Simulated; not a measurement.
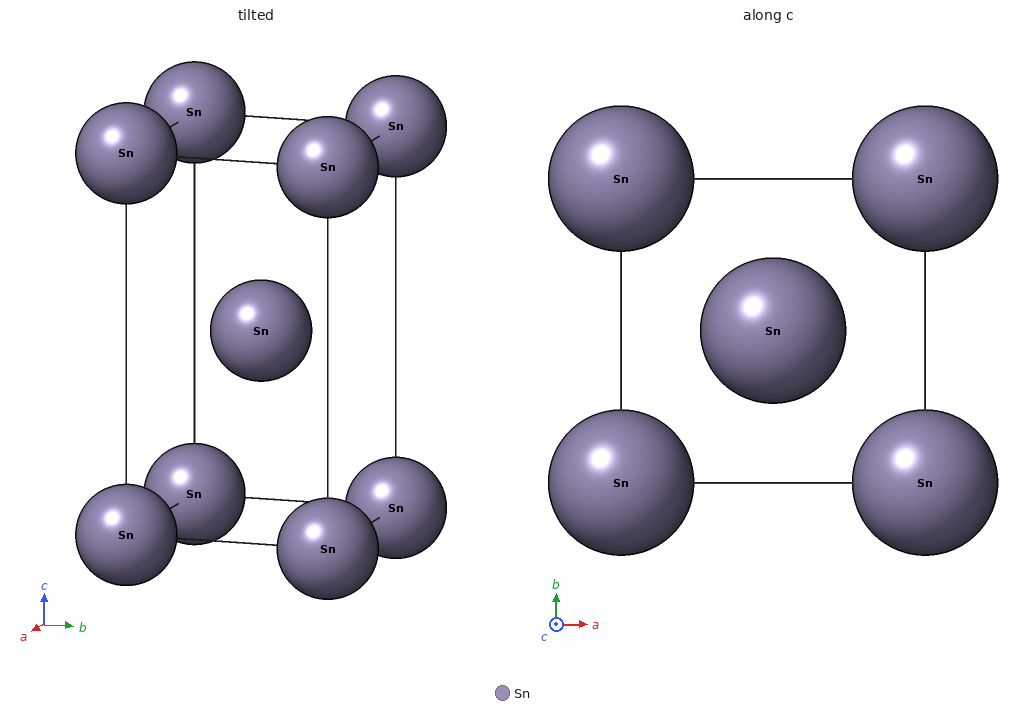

Drawn in the spheres-only manner and seen slightly off an axis and along the c axis. The outline marks the conventional unit cell.

Q: How many atoms belong to the cell?

A: 2 (tin), counting shared atoms by their share.

Q: To which lattice type does it belong?

A: Body-centred tetragonal.

Q: Which space group does it belong to?

A: I4/mmm (No. 139), with Sn on 2a.

The cell started as a structure as deposited in the Crystallography Open Database. Earlier steps of the study may have refined or changed the cell and positions. It was run through an electronic-structure code as a DFT input.

A run of the r2SCAN single point behind this took 1.9 s on one thread of Intel Xeon 6975P-C (Granite Rapids), with a peak memory of 0.43 GiB. The host was shared, and the program was a development build.
